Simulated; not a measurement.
# Run report: GeSe₂, single-point calculation

- system: GeSe₂ (6 atoms in the cell)
- method: DFT, PBE, plane waves, PAW

The structure was made by swapping elements on the sites of another compound; it need not be a known phase. The run did not end well. Figures and captions count atoms from 1; the log counts them from 0 in places.

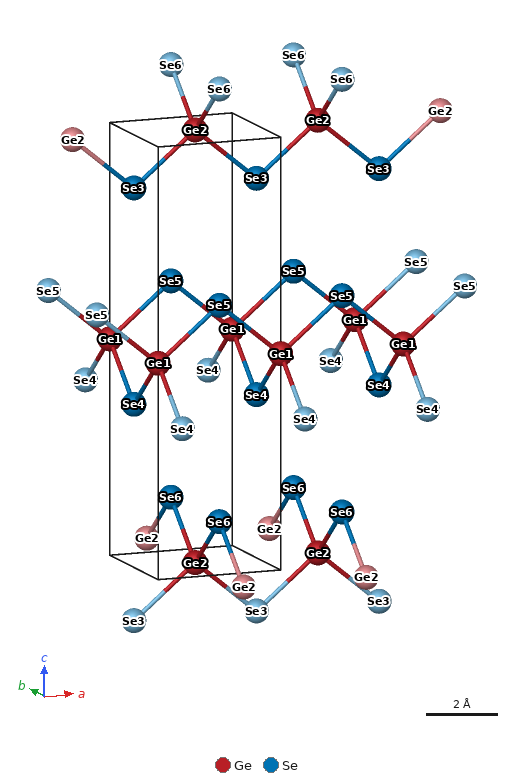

Figure 1. The input geometry (ball-and-stick view of the cell of the calculation, repeated 2 × 1 × 1, seen slightly off an axis; neighbours outside the cell are drawn fainter; atoms are numbered from 1 in the order of the input). Near neighbours in the crystal (not all of them lie inside the picture): Ge has 4 Se at 2.41 Å; Se has 2 Ge at 2.41 Å.

## Input
```yaml
crystal:
  lattice:
    - [3.7249406528, 0.0, 0.0]
    - [0.0, 3.7249406528, 0.0]
    - [0.0, 0.0, 12.47478133]
  atoms:
    - { symbol: Ge, position: [0.0, 0.0, 0.5] }
    - { symbol: Ge, position: [0.5, 0.5, 0.0] }
    - { symbol: Se, position: [0.0, 0.5, 0.8771032948] }
    - { symbol: Se, position: [0.0, 0.5, 0.3771032948] }
    - { symbol: Se, position: [0.5, 0.0, 0.6228967052] }
    - { symbol: Se, position: [0.5, 0.0, 0.1228967052] }
basis:
  ecutwfc: 420
kpoints:
  mp_grid: { grid: [10, 10, 4] }
hamiltonian:
  xc: pbe
scf:
  occupations: { method: gaussian, width: 0.01 }
  mixing: { algorithm: anderson, beta: 0.001, ndim: 1 }
  max_iter: 80
output:
  forces: true
  eigenvalues: true
  stress: true
```

Hardware: 1 thread of Arm Neoverse N1, 98 GiB of memory available, shared host.

Launched with:
```bash
dft run input.yaml --threads 1 --pin off --max-ram 2560MiB --backend cpu --events-out ev --progress --plain --runs-dir out
```

## The program's output
```
Engine: dft, aarch64-unknown-linux-gnu
Pseudopotentials: kind: paw
Pseudopotential: Ge, paw, valence charge 14, recommended cutoff 420 eV (normal), Ge.paw
Pseudopotential: Se, paw, valence charge 16, recommended cutoff 420 eV (normal), Se.paw
Functional definition: PBE
  parameter kappa = 0.804
  parameter beta = 0.06672455060314922
  exchange = pbe_x(kappa = kappa, mu = beta*pi^2/3)
  correlation = pbe_c(beta = beta)
Crystal: 6 atoms, lattice volume = 173.090 Å³
Basis set: ecut = 420 eV, 3361 PW (Γ), exchange–correlation on 50×50×180 points (8 copies of the dense FFT grid, shifted against one another)
Bands: 56, of which v1, the nominal top of the filled ones, is band 46 counted from 1 (45 counted from 0)
Symmetry: 16 space group operations
Space group: P42/nmc (ITA 137), of the structure as read, at distance tolerance 5.6e-5 Å
k-points: 63 of 400
Non-local potential: Ge, projectors of the file, l = 0: 2, l = 1: 2, l = 2: 3, l = 3: 1
Non-local potential: Se, projectors of the file, l = 0: 2, l = 1: 2, l = 2: 3, l = 3: 1
PAW form: soft (Blöchl's): semilocal exchange-correlation on the pseudo side does not see the compensation charge
PAW one-centre angular grid: Ge, 590 points (default); XC on 64 Gauss nodes
PAW one-centre angular grid: Se, 590 points (default); XC on 64 Gauss nodes
Initial density: superposition of atomic densities (neutral atoms: chi_scale 0, normalization atom), corrected by the library's trained network
Initial wavefunctions: pseudopotential atomic-orbital guess
Functional: x = pbe(κ = 0.804, μ = 0.2195149727645171), c = pbe(β = 0.06672455060314922)
SCF iter   1: F=—  HF=-30467.567951 eV  |F-HF|=—  |Δ(HF+E_count)|=         —  Δρ=1.51e-3  dr2=3.71e-3  ethr=1.77e-3  ⟨swp⟩=6.1  Hψ=13069  notcnv=0
preconditioner: auto → Resta (q_TF=auto, 2.456 Å⁻¹)  ε∞=3.5  [insulator: Δε(μ)=0.136 eV  Ē_g=10.006 eV  σ=0.010 eV  W_gap=1.00  n_scr=48 (ndim 1)  ℏωp=16.0 eV  f_vac=0.162  D(μ)=0.00/eV (n_scr^D=0)  ε∞_Penn≈3.5]
SCF iter   2: F=—  HF=-30467.566704 eV  |F-HF|=—  |Δ(HF+E_count)|=   1.25e-3  Δρ=1.41e-3  dr2=3.56e-3  ethr=4.03e-6  ⟨swp⟩=2.0  Hψ=5987  notcnv=0  defer=164
SCF iter   3: F=—  HF=-30467.566706 eV  |F-HF|=—  |Δ(HF+E_count)|=   1.28e-6  Δρ=1.41e-3  dr2=3.55e-3  ethr=3.87e-6  ⟨swp⟩=1.0  Hψ=3328  notcnv=0  defer=45
automatic band count: iteration 3 solves 54 bands in place of 56: the levels show a gap, and the empty bands left out lie too high to hold charge; the band table lists the bands solved (type scf.n_extra_bands for more)
SCF iter   4: F=—  HF=-30467.566706 eV  |F-HF|=—  |Δ(HF+E_count)|=   4.62e-7  Δρ=1.41e-3  dr2=3.54e-3  ethr=3.86e-6  ⟨swp⟩=1.0  Hψ=3328  notcnv=0  defer=45
SCF iter   5: F=—  HF=-30467.566708 eV  |F-HF|=—  |Δ(HF+E_count)|=   1.49e-6  Δρ=1.41e-3  dr2=3.53e-3  ethr=3.85e-6  ⟨swp⟩=1.0  Hψ=3328  notcnv=0  defer=45
SCF iter   6: F=—  HF=-30467.566709 eV  |F-HF|=—  |Δ(HF+E_count)|=   1.04e-6  Δρ=1.41e-3  dr2=3.52e-3  ethr=3.84e-6  ⟨swp⟩=1.0  Hψ=3328  notcnv=0  defer=45
SCF iter   7: F=—  HF=-30467.566709 eV  |F-HF|=—  |Δ(HF+E_count)|=   7.20e-7  Δρ=1.41e-3  dr2=3.52e-3  ethr=3.83e-6  ⟨swp⟩=1.0  Hψ=3328  notcnv=0  defer=45
SCF iter   8: F=—  HF=-30467.566710 eV  |F-HF|=—  |Δ(HF+E_count)|=   8.86e-7  Δρ=1.40e-3  dr2=3.51e-3  ethr=3.82e-6  ⟨swp⟩=1.0  Hψ=3328  notcnv=0  defer=45
SCF iter   9: F=—  HF=-30467.566711 eV  |F-HF|=—  |Δ(HF+E_count)|=   1.15e-6  Δρ=1.40e-3  dr2=3.50e-3  ethr=3.81e-6  ⟨swp⟩=1.0  Hψ=3328  notcnv=0  defer=45
SCF iter  10: F=—  HF=-30467.566712 eV  |F-HF|=—  |Δ(HF+E_count)|=   7.45e-7  Δρ=1.40e-3  dr2=3.49e-3  ethr=3.80e-6  ⟨swp⟩=1.0  Hψ=3328  notcnv=0  defer=45
SCF iter  11: F=—  HF=-30467.566713 eV  |F-HF|=—  |Δ(HF+E_count)|=   7.40e-7  Δρ=1.40e-3  dr2=3.48e-3  ethr=3.79e-6  ⟨swp⟩=1.0  Hψ=3328  notcnv=0  defer=45
SCF iter  12: F=—  HF=-30467.566713 eV  |F-HF|=—  |Δ(HF+E_count)|=   3.64e-7  Δρ=1.40e-3  dr2=3.47e-3  ethr=3.79e-6  ⟨swp⟩=1.0  Hψ=3328  notcnv=0  defer=45
SCF iter  13: F=—  HF=-30467.566713 eV  |F-HF|=—  |Δ(HF+E_count)|=   5.94e-8  Δρ=1.40e-3  dr2=3.47e-3  ethr=3.78e-6  ⟨swp⟩=1.0  Hψ=3328  notcnv=0  defer=45
SCF iter  14: F=—  HF=-30467.566713 eV  |F-HF|=—  |Δ(HF+E_count)|=   1.20e-8  Δρ=1.40e-3  dr2=3.46e-3  ethr=3.77e-6  ⟨swp⟩=1.0  Hψ=3328  notcnv=0  defer=45
SCF iter  15: F=—  HF=-30467.566713 eV  |F-HF|=—  |Δ(HF+E_count)|=   7.88e-8  Δρ=1.39e-3  dr2=3.45e-3  ethr=3.76e-6  ⟨swp⟩=1.0  Hψ=3328  notcnv=0  defer=45
SCF iter  16: F=—  HF=-30467.566715 eV  |F-HF|=—  |Δ(HF+E_count)|=   1.48e-6  Δρ=1.39e-3  dr2=3.44e-3  ethr=3.75e-6  ⟨swp⟩=1.0  Hψ=3328  notcnv=0  defer=45
SCF iter  17: F=—  HF=-30467.566715 eV  |F-HF|=—  |Δ(HF+E_count)|=   5.52e-7  Δρ=1.39e-3  dr2=3.44e-3  ethr=3.74e-6  ⟨swp⟩=1.0  Hψ=3328  notcnv=0  defer=45
SCF iter  18: F=—  HF=-30467.566715 eV  |F-HF|=—  |Δ(HF+E_count)|=   3.26e-7  Δρ=1.39e-3  dr2=3.43e-3  ethr=3.73e-6  ⟨swp⟩=1.0  Hψ=3328  notcnv=0  defer=45
SCF iter  19: F=—  HF=-30467.566716 eV  |F-HF|=—  |Δ(HF+E_count)|=   6.79e-7  Δρ=1.39e-3  dr2=3.42e-3  ethr=3.73e-6  ⟨swp⟩=1.0  Hψ=3328  notcnv=0  defer=45
SCF iter  20: F=—  HF=-30467.566717 eV  |F-HF|=—  |Δ(HF+E_count)|=   6.55e-7  Δρ=1.39e-3  dr2=3.41e-3  ethr=3.72e-6  ⟨swp⟩=1.0  Hψ=3328  notcnv=0  defer=45
SCF iter  21: F=—  HF=-30467.566717 eV  |F-HF|=—  |Δ(HF+E_count)|=   6.38e-8  Δρ=1.39e-3  dr2=3.40e-3  ethr=3.71e-6  ⟨swp⟩=1.0  Hψ=3328  notcnv=0  defer=45
SCF iter  22: F=—  HF=-30467.566717 eV  |F-HF|=—  |Δ(HF+E_count)|=   6.23e-7  Δρ=1.38e-3  dr2=3.40e-3  ethr=3.70e-6  ⟨swp⟩=1.0  Hψ=3328  notcnv=0  defer=45
SCF iter  23: F=—  HF=-30467.566718 eV  |F-HF|=—  |Δ(HF+E_count)|=   7.52e-7  Δρ=1.38e-3  dr2=3.39e-3  ethr=3.69e-6  ⟨swp⟩=1.0  Hψ=3328  notcnv=0  defer=45
SCF iter  24: F=—  HF=-30467.566720 eV  |F-HF|=—  |Δ(HF+E_count)|=   1.37e-6  Δρ=1.38e-3  dr2=3.38e-3  ethr=3.68e-6  ⟨swp⟩=1.0  Hψ=3328  notcnv=0  defer=45
SCF iter  25: F=—  HF=-30467.566720 eV  |F-HF|=—  |Δ(HF+E_count)|=   5.58e-7  Δρ=1.38e-3  dr2=3.37e-3  ethr=3.67e-6  ⟨swp⟩=1.0  Hψ=3328  notcnv=0  defer=45
SCF iter  26: F=—  HF=-30467.566721 eV  |F-HF|=—  |Δ(HF+E_count)|=   9.30e-7  Δρ=1.38e-3  dr2=3.36e-3  ethr=3.67e-6  ⟨swp⟩=1.0  Hψ=3328  notcnv=0  defer=45
SCF iter  27: F=—  HF=-30467.566722 eV  |F-HF|=—  |Δ(HF+E_count)|=   6.42e-7  Δρ=1.38e-3  dr2=3.36e-3  ethr=3.66e-6  ⟨swp⟩=1.0  Hψ=3328  notcnv=0  defer=45
SCF iter  28: F=—  HF=-30467.566707 eV  |F-HF|=—  |Δ(HF+E_count)|=   1.47e-5  Δρ=1.38e-3  dr2=3.35e-3  ethr=3.65e-6  ⟨swp⟩=1.0  Hψ=3328  notcnv=0  defer=45
SCF iter  29: F=—  HF=-30467.566707 eV  |F-HF|=—  |Δ(HF+E_count)|=   1.49e-7  Δρ=1.37e-3  dr2=3.34e-3  ethr=3.64e-6  ⟨swp⟩=1.0  Hψ=3328  notcnv=0  defer=45
SCF iter  30: F=—  HF=-30467.566707 eV  |F-HF|=—  |Δ(HF+E_count)|=   1.70e-7  Δρ=1.37e-3  dr2=3.33e-3  ethr=3.63e-6  ⟨swp⟩=1.0  Hψ=3328  notcnv=0  defer=45
SCF iter  31: F=—  HF=-30467.566719 eV  |F-HF|=—  |Δ(HF+E_count)|=   1.18e-5  Δρ=1.37e-3  dr2=3.33e-3  ethr=1.09e-6  ⟨swp⟩=6.8  Hψ=13426  notcnv=0
Mixer restart at iter 31: flushing history
automatic band count: iteration 31 solves 56 bands in place of 54: the mixing has stalled, and the SCF is to minimise its free energy, so it keeps every band
iteration 31: the SCF's residuals had fallen too slowly under its mixing. It goes on by minimising its free energy, and can end on another state than longer mixing would; under `scf.algorithm: density_mixing` no SCF does so, but by `scf.convergence.dm_fallback`
SCF iter  32: F=—  HF=-30467.567449 eV  |F-HF|=—  |Δ(HF+E_count)|=   7.30e-4  Δρ=3.98e-4  dr2=3.87e-4  ethr=1.09e-6  ⟨swp⟩=4.9  Hψ=21825  notcnv=0
```

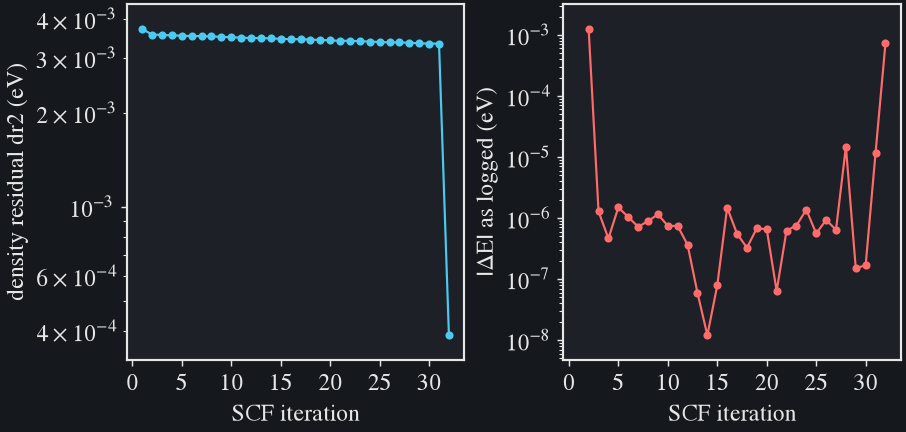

Figure 2. Convergence of the self-consistent field: density residual dr2 and size of the energy change against the SCF iteration. The run ended after 32 iterations.

## Outcome

| quantity | value |
| --- | --- |
| outcome | stopped at the time limit |
| space group (tolerance 0.01 Å) | P4₂/nmc (137) |
| wall time | 3.7 min |
| peak memory | 1.3 GiB |

## What went wrong

A setting was made wrong on purpose: mixing far too weak (`scf.mixing`). So small a step barely moves the density in each iteration. The run was cut off by its time limit, so the output is incomplete.
